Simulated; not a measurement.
# Energy of MgO along a shift of atoms along one path

System: MgO (P4mm, 8 atoms in the cell).
Method: DFT PBEsol, scalar-relativistic, plane waves, PAW, no spin polarisation.

The 7 runs differ only in the geometry, by a shift of atoms along one path in a fixed cell. The shift s is measured from run 4: O5 moves along the Cartesian direction (−1.00, 0.00, 0.00). The structure derives from an entry of the Crystallography Open Database.

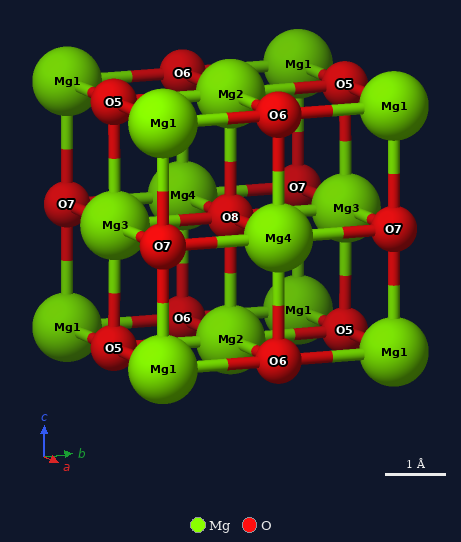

Figure 1. The structure of run 4 (ball-and-stick view of the cell of the calculation, seen slightly off an axis; atoms are numbered from 1 in the order of the input). An atom can appear more than once, as a periodic image.

## Input of run 4
```yaml
crystal:
  lattice:
    - [4.2142114404, 0.0, 0.0]
    - [0.0, -4.2142114404, 0.0]
    - [0.0, 0.0, -4.2142114404]
  atoms:
    - { symbol: Mg, position: [0.0, 0.0, 0.0] }
    - { symbol: Mg, position: [0.5, 0.5, 0.0] }
    - { symbol: Mg, position: [0.5, 0.0, 0.5] }
    - { symbol: Mg, position: [0.0, 0.5, 0.5] }
    - { symbol: O, position: [0.4881353841, 0.0, 0.0] }
    - { symbol: O, position: [0.0, 0.5, 0.0] }
    - { symbol: O, position: [0.0, 0.0, 0.5] }
    - { symbol: O, position: [0.5, 0.5, 0.5] }
basis:
  ecutwfc: 420
kpoints:
  mp_grid: { grid: [6, 6, 6] }
hamiltonian:
  xc: pbesol
scf:
  occupations: { method: gaussian, width: 0.05 }
output:
  forces: true
  stress: true
  eigenvalues: true
```

Command:
```bash
dft run input.yaml --threads 1 --pin off --max-ram 2560MiB --backend cpu --events-out ev --progress --plain --runs-dir out
```

Run 2 differs from it as follows:
```diff
-    - { symbol: O, position: [0.4881353841, 0.0, 0.0] }
+    - { symbol: O, position: [0.5237292318, 0.0, 0.0] }
```

## Results, with one run withheld

```tsv
run	shift s of O5 (Å)	free energy per atom, from the lowest run given (meV)	pressure (GPa)	gap on the mesh (eV)	force along the path (eV/Å)
1	−0.2500	27.92	1.17	4.55	2.420
2	−0.1500	?	?	?	?
3	−0.0250	0.00	0.01	4.62	−0.265
4	0.0000	1.25	0.06	4.62	−0.534
5	0.0250	3.34	0.15	4.61	−0.809
6	0.0750	10.20	0.44	4.59	−1.395
7	0.1250	20.93	0.89	4.57	−2.053
```

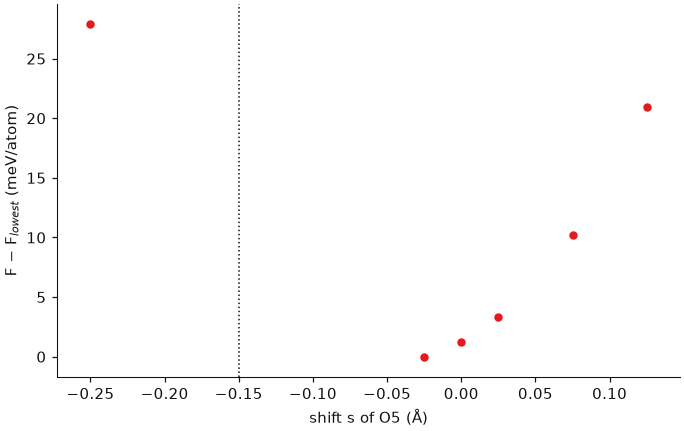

Figure 2. Free energy per atom of the runs given; the dotted line marks run 2.

Estimate the energy of run 2 from the others.

A cubic polynomial in the coordinate, fitted to the 6 runs given, misses them by at most 0.04 meV per atom. With x = s + 0.0083, it reads F = 0.7269 + 53.522 x + 717.77 x² + 127.64 x³ (meV per atom). At run 2 it gives 7.19 meV per atom, and the run itself gives 6.32. The slope of the fit gives a force −dF/ds of 1.138 eV/Å along the path (summed over the atoms that move), and the printed forces give 1.095 eV/Å. The fit has its minimum at s = −0.0460 Å. The gap on the mesh lies between 4.55 eV (run 1) and 4.62 eV (run 3); run 2 has 4.60 eV. These are gaps of this functional on this mesh, which can miss the band edges; they aren't the measured gap.

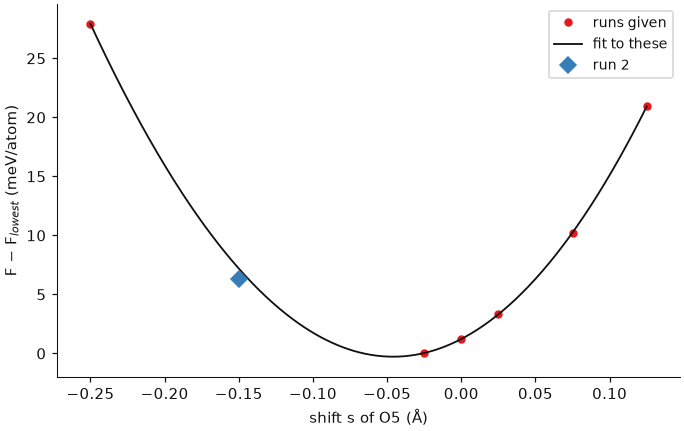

Figure 3. The fit and the withheld run.

## Output, shortened to warnings, some set-up lines, iterations and results (run 2)
```
Basis set: ecut = 420 eV, 1419 PW (Γ), exchange–correlation on 60×60×60 points (8 copies of the dense FFT grid, shifted against one another)
Symmetry: 8 space group operations
k-points: 40 of 216 (time reversal used)
Initial density: superposition of atomic densities (neutral atoms: chi_scale 0, normalization atom), corrected by the library's trained network
[...]
SCF iter   1: F=—  HF=-9903.472045 eV  |F-HF|=—  |Δ(HF+E_count)|=         —  Δρ=1.46e-2  dr2=1.27e-1  ethr=1.77e-3  ⟨swp⟩=6.1  Hψ=6590  notcnv=0  defer=7
SCF iter   2: F=—  HF=-9903.433575 eV  |F-HF|=—  |Δ(HF+E_count)|=   3.85e-2  Δρ=2.31e-3  dr2=1.47e-3  ethr=1.98e-4  ⟨swp⟩=2.0  Hψ=2591  notcnv=0  defer=114
SCF iter   3: F=—  HF=-9903.433195 eV  |F-HF|=—  |Δ(HF+E_count)|=   3.80e-4  Δρ=1.10e-3  dr2=4.73e-4  ethr=2.30e-6  ⟨swp⟩=2.2  Hψ=2444  notcnv=0  defer=74
SCF iter   4: F=—  HF=-9903.433189 eV  |F-HF|=—  |Δ(HF+E_count)|=   6.13e-6  Δρ=2.11e-4  dr2=2.76e-5  ethr=7.39e-7  ⟨swp⟩=2.0  Hψ=2181  notcnv=0  defer=74
SCF iter   5: F=—  HF=-9903.432089 eV  |F-HF|=—  |Δ(HF+E_count)|=   1.10e-3  Δρ=4.35e-5  dr2=6.63e-7  ethr=4.32e-8  ⟨swp⟩=2.5  Hψ=2574  notcnv=0  defer=74
SCF iter   6: F=—  HF=-9903.432090 eV  |F-HF|=—  |Δ(HF+E_count)|=   4.70e-7  Δρ=2.34e-5  dr2=2.98e-7  ethr=1.56e-10  ⟨swp⟩=8.1  Hψ=6887  notcnv=0
SCF iter   7: F=-9903.432090 eV  HF=-9903.432090 eV  |F-HF|=2.86e-8  |Δ(HF+E_count)|=   6.79e-8  Δρ=8.62e-6  dr2=3.52e-8  ethr=1.56e-10  ⟨swp⟩=3.0  Hψ=5173  notcnv=0
SCF 1 converged in 7 iterations: F = -9903.432090 eV  dr2 = 3.52e-8
SCF converged after 7 iterations
Free energy (F): -9903.432090 eV
Harris-Foulkes:  -9903.432090 eV  (|F-HF|=2.86e-8)
Internal energy: -9903.432090 eV  (E = F + TS)
E sigma→0 (E₀):  -9903.432090 eV
Fermi energy:    10.298749 eV
--- Per-component energies (eV) ---
  E_band       = -1169.612752
  E_kinetic    = 1019.864731
  E_local      = -6410.689841  (includes V_loc(G=0)·N_el)
  E_nonlocal   = 575.012356
  E_hartree    = 2213.387511
  E_xc         = -415.625052
  E_vxc        = -535.538970  (∫ρ·V_xc dr)
  E_paw        = -1732.341041  (= ΣΔE_a)
  E_vpaw       = -245.049787  (= ΣTr[D̂ρ^β])
  E_aug_tail   = 0.010028  (compensation charges beyond the density's cutoff)
  E_ewald      = -5153.427381
  E_core_change = 0.376601  (= ΣΔE_core)
  E_smearing   = -0.000000  (= −TS)
  E_closure    = -0.000000  (closes the sum)
  Σ components = -9903.432090   (vs F -9903.432090, Δ=0.00e0)
--- Forces (eV/Å), atoms counted from 1 ---
  atom   1  Mg     0.30769032    -0.00000000     0.00000000
  atom   2  Mg     0.14446618    -0.00000000     0.00000000
  atom   3  Mg     0.14446618    -0.00000000     0.00000000
  atom   4  Mg    -0.02741946    -0.00000000     0.00000000
  atom   5  O     -1.09515529     0.00000000     0.00000000
  atom   6  O      0.28655901     0.00000000     0.00000000
  atom   7  O      0.28655901    -0.00000000     0.00000000
  atom   8  O     -0.04715902    -0.00000000     0.00000000
  max |Σ_I F_I| component: 6.92e-6 eV/Å
--- Stress (GPa, compression-positive) ---
        0.802886      -0.000000       0.000000
       -0.000000       0.015593       0.000000
        0.000000       0.000000       0.015593
  P = ⅓ Tr σ = 0.2780 GPa (2.780 kbar)
```

Time and hardware: 6 timed runs behind this (PBEsol single point; inputs of 8 atoms) needed 10 to 11 s of wall time each (median 11 s), on one thread of Arm Neoverse V1. The hosts were shared, so the times are rough. The program was a development build.
